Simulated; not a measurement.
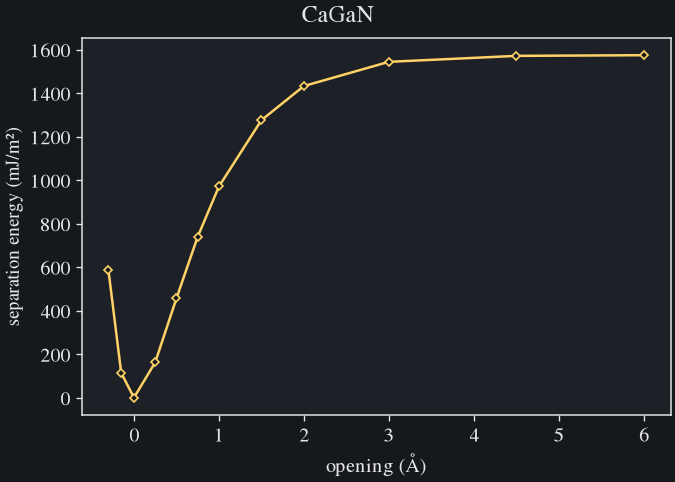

Plotted: separation energy against opening for CaGaN, space group P4/nmm (No. 129).

Starting cell:
```xyz
12
Lattice="-3.5934 0.0000 0.0000 0.0000 -3.5934 0.0000 0.0000 0.0000 15.1081" Properties=species:S:1:pos:R:3 pbc="T T T"
Ca    0.0000   -1.7967    1.1224
Ca    0.0000   -1.7967    8.6764
Ca   -1.7967   -3.5934   13.9857
Ca   -1.7967   -3.5934    6.4316
Ga   -3.5934   -1.7967   11.9572
Ga   -3.5934   -1.7967    4.4032
Ga   -1.7967    0.0000    3.1509
Ga   -1.7967    0.0000   10.7049
N    -3.5934   -1.7967   13.8197
N    -3.5934   -1.7967    6.2657
N    -1.7967   -3.5934    1.2884
N    -1.7967   -3.5934    8.8424
```

Computed with an electronic-structure code: rigid opening of a crystal across a plane by lengthening cell vector c along the normal, one cut a cell, unrelaxed, by plane-wave density functional theory with PAW datasets, free energies less that of the undisturbed cell; scalar-relativistic. Level: PBE, no spin polarisation.

```csv
setting,value
wave cutoff,420 eV
k mesh,13×13×3
occupations,Gaussian
smearing width,0.15 eV
k shift,"(0, 0, 0) (mesh steps)"
start,relaxed
height of the cut,0 (fraction of cell vector c)
```

From this curve and the settings, what does the calculation give for the traction at the same points?

The traction goes from −49.14 GPa at opening −0.30 Å to 0.01 GPa at 6.00 Å, not monotonically, with a high of 12.03 GPa at 0.50 Å.

```tsv
opening (Å)	traction (GPa)
-0.30	-49.14
-0.15	-17.04
0.00	-0.13
0.25	10.64
0.50	12.03
0.75	10.39
1.00	8.11
1.50	4.35
2.00	2.15
3.00	0.47
4.50	0.05
6.00	0.01
```

Note: no spin polarisation, a magnetic state may lie lower.

Run times: 12 of the runs behind this (PBE single point; inputs of 12 atoms) took 22 to 34 s of wall time each (median 26 s), on 2 threads of Arm Neoverse V1. Launch command: `dft run input.yaml --threads 2 --pin off --max-ram 5120MiB --backend cpu --events-out ev --progress --plain --runs-dir out`. The hosts were shared, and the program was a development build.
